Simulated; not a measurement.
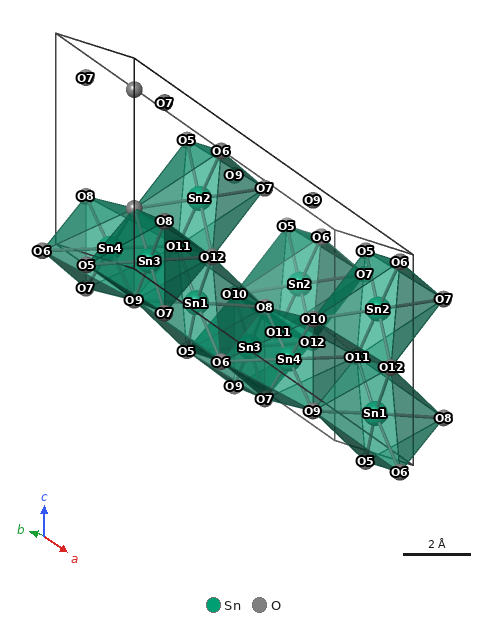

**Figure 1.** The input geometry of run 1 (polyhedral view of the cell 2 times as large as that of the calculation, set on its symmetry axes, seen slightly off an axis; polyhedra are completed across the faces of the cell; atoms are numbered from 1 in the order of the input).

# What a change does: single-point calculation on SnO$_{2}$

System: SnO$_{2}$ (12 atoms in the cell).
Method of run 1: DFT PBE, scalar-relativistic, plane waves, PAW, PAW set soft_1, no spin polarisation.

The structure derives from a Materials Project entry. Text and figures count atoms from 1; the logs count them from 0 in places.

**The input, run 1**
```yaml
crystal:
  lattice:
    - [0.0, 4.5220682583, 4.5220682583]
    - [4.5220682583, 0.0, 4.5220682583]
    - [4.5220682583, 4.5220682583, 0.0]
  atoms:
    - { symbol: Sn, position: [0.125, 0.0856374805, 0.625] }
    - { symbol: Sn, position: [0.625, 0.125, 0.125] }
    - { symbol: Sn, position: [0.125, 0.625, 0.125] }
    - { symbol: Sn, position: [0.125, 0.125, 0.125] }
    - { symbol: O, position: [0.8910551956, 0.8910551956, 0.8910551956] }
    - { symbol: O, position: [0.8910551956, 0.3268344131, 0.8910551956] }
    - { symbol: O, position: [0.8910551956, 0.8910551956, 0.3268344131] }
    - { symbol: O, position: [0.3268344131, 0.8910551956, 0.8910551956] }
    - { symbol: O, position: [0.9231655869, 0.3589448044, 0.3589448044] }
    - { symbol: O, position: [0.3589448044, 0.3589448044, 0.9231655869] }
    - { symbol: O, position: [0.3589448044, 0.9231655869, 0.3589448044] }
    - { symbol: O, position: [0.3589448044, 0.3589448044, 0.3589448044] }
basis:
  ecutwfc: 420
kpoints:
  mp_grid: { grid: [6, 6, 6] }
hamiltonian:
  xc: pbe
  pseudopotentials: { kind: paw, paw: { folder: soft_1 } }
scf:
  occupations: { method: gaussian, width: 0.05 }
output:
  forces: true
  stress: true
  eigenvalues: true
```

Launched with:
```bash
dft run input.yaml --threads 4 --pin off --max-ram 8192MiB --backend cpu --events-out ev --progress --plain --runs-dir out
```

Hardware: 4 threads of Arm Neoverse N1, 98 GiB of memory available, shared host.

**Output, shortened to warnings, some set-up lines, iterations and results (run 1)**
```
Basis set: ecut = 420 eV, 3695 PW (Γ), exchange–correlation on 90×90×90 points (8 copies of the dense FFT grid, shifted against one another)
Symmetry: 2 space group operations
k-points: 68 of 216 (time reversal used)
Initial density: superposition of atomic densities (chi_scale 0.1, normalization cell, long waves kept (reshape's long-wave potential 0.17 eV rms))
[...]
SCF iter   1: F=—  HF=-28634.972846 eV  |F-HF|=—  |Δ(HF+E_count)|=         —  Δρ=5.97e-2  dr2=5.65e0  ethr=3.10e-3  ⟨swp⟩=6.1  Hψ=18014  notcnv=0  defer=47
SCF iter   2: F=—  HF=-28633.737823 eV  |F-HF|=—  |Δ(HF+E_count)|=    1.24e0  Δρ=3.05e-2  dr2=1.26e0  ethr=3.10e-3  ⟨swp⟩=3.0  Hψ=8960  notcnv=0  defer=427
SCF iter   3: F=—  HF=-28633.545180 eV  |F-HF|=—  |Δ(HF+E_count)|=   1.93e-1  Δρ=1.00e-2  dr2=2.17e-1  ethr=1.21e-3  ⟨swp⟩=3.2  Hψ=7940  notcnv=0  defer=155
SCF iter   4: F=—  HF=-28633.521260 eV  |F-HF|=—  |Δ(HF+E_count)|=   2.39e-2  Δρ=2.99e-3  dr2=1.25e-2  ethr=2.09e-4  ⟨swp⟩=2.1  Hψ=6276  notcnv=0  defer=155
SCF iter   5: F=—  HF=-28633.530304 eV  |F-HF|=—  |Δ(HF+E_count)|=   9.04e-3  Δρ=1.95e-3  dr2=6.05e-3  ethr=1.20e-5  ⟨swp⟩=2.0  Hψ=6499  notcnv=0  defer=155
SCF iter   6: F=—  HF=-28633.530829 eV  |F-HF|=—  |Δ(HF+E_count)|=   5.25e-4  Δρ=7.11e-4  dr2=7.79e-4  ethr=5.82e-6  ⟨swp⟩=2.0  Hψ=5667  notcnv=0  defer=155
SCF iter   7: F=—  HF=-28633.531663 eV  |F-HF|=—  |Δ(HF+E_count)|=   8.34e-4  Δρ=2.70e-4  dr2=1.21e-4  ethr=7.49e-7  ⟨swp⟩=2.0  Hψ=5695  notcnv=0  defer=155
SCF iter   8: F=—  HF=-28633.531718 eV  |F-HF|=—  |Δ(HF+E_count)|=   5.52e-5  Δρ=8.14e-5  dr2=1.16e-5  ethr=1.17e-7  ⟨swp⟩=2.0  Hψ=5690  notcnv=0  defer=155
SCF iter   9: F=—  HF=-28633.531850 eV  |F-HF|=—  |Δ(HF+E_count)|=   1.32e-4  Δρ=2.33e-5  dr2=1.12e-6  ethr=1.12e-8  ⟨swp⟩=2.0  Hψ=5705  notcnv=0  defer=155
SCF iter  10: F=—  HF=-28633.531854 eV  |F-HF|=—  |Δ(HF+E_count)|=   3.69e-6  Δρ=1.65e-5  dr2=4.58e-7  ethr=1.08e-9  ⟨swp⟩=2.6  Hψ=6501  notcnv=0  defer=155
SCF iter  11: F=-28633.531854 eV  HF=-28633.531854 eV  |F-HF|=2.26e-8  |Δ(HF+E_count)|=   5.14e-8  Δρ=4.68e-6  dr2=3.42e-8  ethr=9.62e-11  ⟨swp⟩=13.5  Hψ=20570  notcnv=0
SCF 1 converged in 11 iterations: F = -28633.531854 eV  dr2 = 3.42e-8
SCF converged after 11 iterations
Free energy (F): -28633.531854 eV
Harris-Foulkes:  -28633.531854 eV  (|F-HF|=2.26e-8)
Internal energy: -28633.531854 eV  (E = F + TS)
E sigma→0 (E₀):  -28633.531854 eV
Fermi energy:    6.205470 eV
--- Per-component energies (eV) ---
  E_band       = -625.468719
  E_kinetic    = 2022.141808
  E_local      = -9655.045969  (includes V_loc(G=0)·N_el)
  E_nonlocal   = 999.013347
  E_hartree    = 4356.667581
  E_xc         = -1070.943389
  E_vxc        = -1046.254694  (∫ρ·V_xc dr)
  E_paw        = -18792.788919  (= ΣΔE_a)
  E_vpaw       = -1658.664871  (= ΣTr[D̂ρ^β])
  E_aug_tail   = 0.007161  (compensation charges beyond the density's cutoff)
  E_ewald      = -6492.583473
  E_smearing   = -0.000000  (= −TS)
  E_closure    = 0.000000  (closes the sum)
  Σ components = -28633.531854   (vs F -28633.531854, Δ=0.00e0)
--- Forces (eV/Å), atoms counted from 1 ---
  atom   1  Sn     3.02411475     0.00000000     3.02411475
  atom   2  Sn     1.05765297     0.00000000     1.05765297
  atom   3  Sn     0.15713683     1.54389750    -0.47496223
  atom   4  Sn    -0.47496223    -1.54389750     0.15713683
  atom   5  O     -0.18755534    -0.01795750    -1.67353030
  atom   6  O     -0.60487302     0.12411165    -0.41608449
  atom   7  O     -0.13865162     0.01234223    -0.16557255
  atom   8  O     -0.29056213    -0.09586637    -0.28718176
  atom   9  O     -0.28718176     0.09586637    -0.29056213
  atom  10  O     -0.16557255    -0.01234223    -0.13865162
  atom  11  O     -1.67353030     0.01795750    -0.18755534
  atom  12  O     -0.41608449    -0.12411165    -0.60487302
  max |Σ_I F_I| component: 6.89e-5 eV/Å
--- Stress (GPa, compression-positive) ---
        1.534324       0.311924      -1.161159
        0.311924      -0.021204      -0.311924
       -1.161159      -0.311924       1.534324
  P = ⅓ Tr σ = 1.0158 GPa (10.158 kbar)
```

Run 2 used a changed input.

**The two runs side by side**

| quantity | run 1 | run 2 |
| --- | --- | --- |
| outcome | converged | converged |
| free energy per atom (eV) | −2386.1277 | −2386.1021 |
| gap on the mesh (eV) | 1.61 | 1.33 |
| pressure (GPa) | 1.02 | 1.95 |
| largest force (eV/Å) | 4.277 | 7.112 |
| SCF iterations | 11 | 11 |
| irreducible k-points | 68 | 68 |
| plane waves at Γ | 3695 | 3695 |
| wall time (shared host) | 37 s | 37 s |

Which change of the input explains these differences?

The change (lines with − go, lines with + come):
```diff
-    - { symbol: Sn, position: [0.125, 0.0856374805, 0.625] }
+    - { symbol: Sn, position: [0.1643625195, 0.125, 0.5856374805] }
```

With the same functional and potentials, run 2 lies 25.5 meV per atom higher. The gap on the mesh goes from 1.61 to 1.33 eV. The pressure goes from 1.02 to 1.95 GPa. The largest force goes from 4.277 to 7.112 eV/Å. The number of SCF iterations is the same.

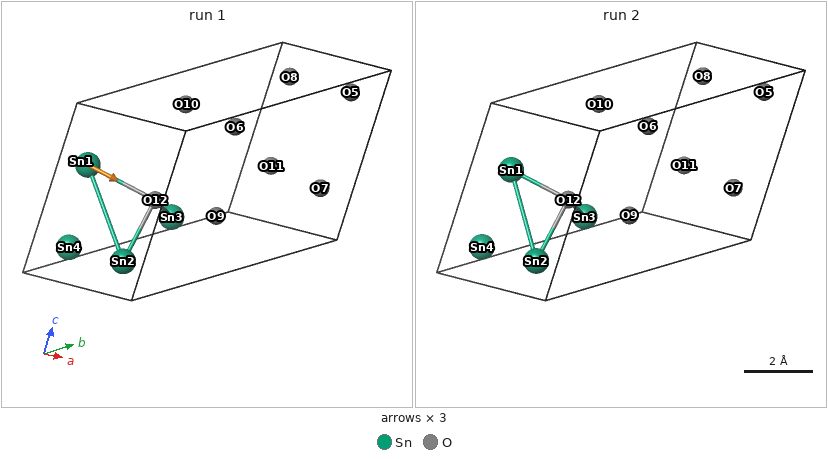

**Figure 2.** The two input geometries at one scale (ball-and-stick view of the cell of the calculation, seen at an oblique angle). The orange arrows on the first give the shifts of the atoms relative to the cell, magnified 3 times. The atom that moves furthest is Sn1 (0.36 Å). O stays in place. The lattice vectors keep their values. Among the contacts that change: Sn1–O12 2.299 → 1.944 Å, Sn1–O5 1.970 → 2.321 Å, Sn1–Sn2 3.207 → 2.946 Å, Sn1–O11 1.970 → 1.944 Å.

**Output, shortened to warnings, some set-up lines, iterations and results (run 2)**
```
Basis set: ecut = 420 eV, 3695 PW (Γ), exchange–correlation on 90×90×90 points (8 copies of the dense FFT grid, shifted against one another)
Symmetry: 2 space group operations
k-points: 68 of 216 (time reversal used)
Initial density: superposition of atomic densities (chi_scale 0.1, normalization cell, long waves kept (reshape's long-wave potential 0.17 eV rms))
[...]
SCF iter   1: F=—  HF=-28634.672102 eV  |F-HF|=—  |Δ(HF+E_count)|=         —  Δρ=5.97e-2  dr2=5.66e0  ethr=3.10e-3  ⟨swp⟩=6.2  Hψ=18170  notcnv=0  defer=38
SCF iter   2: F=—  HF=-28633.432832 eV  |F-HF|=—  |Δ(HF+E_count)|=    1.24e0  Δρ=3.05e-2  dr2=1.26e0  ethr=3.10e-3  ⟨swp⟩=3.0  Hψ=8958  notcnv=0  defer=427
SCF iter   3: F=—  HF=-28633.240665 eV  |F-HF|=—  |Δ(HF+E_count)|=   1.92e-1  Δρ=1.02e-2  dr2=2.25e-1  ethr=1.21e-3  ⟨swp⟩=3.1  Hψ=7863  notcnv=0  defer=155
SCF iter   4: F=—  HF=-28633.215855 eV  |F-HF|=—  |Δ(HF+E_count)|=   2.48e-2  Δρ=3.49e-3  dr2=1.79e-2  ethr=2.16e-4  ⟨swp⟩=2.0  Hψ=6239  notcnv=0  defer=155
SCF iter   5: F=—  HF=-28633.224004 eV  |F-HF|=—  |Δ(HF+E_count)|=   8.15e-3  Δρ=2.40e-3  dr2=9.23e-3  ethr=1.72e-5  ⟨swp⟩=2.0  Hψ=6949  notcnv=0  defer=155
SCF iter   6: F=—  HF=-28633.224379 eV  |F-HF|=—  |Δ(HF+E_count)|=   3.75e-4  Δρ=6.77e-4  dr2=6.89e-4  ethr=8.88e-6  ⟨swp⟩=2.0  Hψ=5396  notcnv=0  defer=155
SCF iter   7: F=—  HF=-28633.225487 eV  |F-HF|=—  |Δ(HF+E_count)|=   1.11e-3  Δρ=3.60e-4  dr2=2.06e-4  ethr=6.63e-7  ⟨swp⟩=2.0  Hψ=5986  notcnv=0  defer=155
SCF iter   8: F=—  HF=-28633.225507 eV  |F-HF|=—  |Δ(HF+E_count)|=   2.00e-5  Δρ=8.21e-5  dr2=1.16e-5  ethr=1.98e-7  ⟨swp⟩=2.0  Hψ=5774  notcnv=0  defer=155
SCF iter   9: F=—  HF=-28633.225644 eV  |F-HF|=—  |Δ(HF+E_count)|=   1.36e-4  Δρ=3.58e-5  dr2=2.34e-6  ethr=1.12e-8  ⟨swp⟩=2.0  Hψ=6103  notcnv=0  defer=155
SCF iter  10: F=—  HF=-28633.225647 eV  |F-HF|=—  |Δ(HF+E_count)|=   3.11e-6  Δρ=2.98e-5  dr2=1.39e-6  ethr=2.25e-9  ⟨swp⟩=2.3  Hψ=6325  notcnv=0  defer=155
SCF iter  11: F=-28633.225647 eV  HF=-28633.225647 eV  |F-HF|=8.41e-8  |Δ(HF+E_count)|=   2.40e-7  Δρ=5.11e-6  dr2=4.06e-8  ethr=9.62e-11  ⟨swp⟩=14.1  Hψ=22011  notcnv=0
SCF 1 converged in 11 iterations: F = -28633.225647 eV  dr2 = 4.06e-8
SCF converged after 11 iterations
Free energy (F): -28633.225647 eV
Harris-Foulkes:  -28633.225647 eV  (|F-HF|=8.41e-8)
Internal energy: -28633.225647 eV  (E = F + TS)
E sigma→0 (E₀):  -28633.225647 eV
Fermi energy:    6.324116 eV
--- Per-component energies (eV) ---
  E_band       = -627.313504
  E_kinetic    = 2023.097540
  E_local      = -9697.672624  (includes V_loc(G=0)·N_el)
  E_nonlocal   = 999.311056
  E_hartree    = 4376.647588
  E_xc         = -1071.215088
  E_vxc        = -1046.608830  (∫ρ·V_xc dr)
  E_paw        = -18792.887501  (= ΣΔE_a)
  E_vpaw       = -1658.737655  (= ΣTr[D̂ρ^β])
  E_aug_tail   = 0.007144  (compensation charges beyond the density's cutoff)
  E_ewald      = -6470.513763
  E_smearing   = -0.000000  (= −TS)
  E_closure    = 0.000000  (closes the sum)
  Σ components = -28633.225647   (vs F -28633.225647, Δ=0.00e0)
--- Forces (eV/Å), atoms counted from 1 ---
  atom   1  Sn     4.89912856     1.60520252    -4.89912856
  atom   2  Sn    -2.10747505     0.01001379     2.10747505
  atom   3  Sn     0.16627704    -1.54967379     0.48728160
  atom   4  Sn    -0.48728160    -1.54967379    -0.16627704
  atom   5  O     -0.04054663     0.22905171     0.33360818
  atom   6  O     -0.33360818     0.22905171     0.04054663
  atom   7  O      0.11014828     0.24703001    -0.11014828
  atom   8  O     -0.17051613     0.05075981     0.17051613
  atom   9  O     -0.17775349     0.23962585     0.17775349
  atom  10  O      0.09252970     0.25980599    -0.09252970
  atom  11  O     -1.92344294     0.11447495     0.02745174
  atom  12  O     -0.02745174     0.11447495     1.92344294
  max |Σ_I F_I| component: 1.44e-4 eV/Å
--- Stress (GPa, compression-positive) ---
        2.923155       0.144709       0.048511
        0.144709      -0.002376      -0.144709
        0.048511      -0.144709       2.923155
  P = ⅓ Tr σ = 1.9480 GPa (19.480 kbar)
```
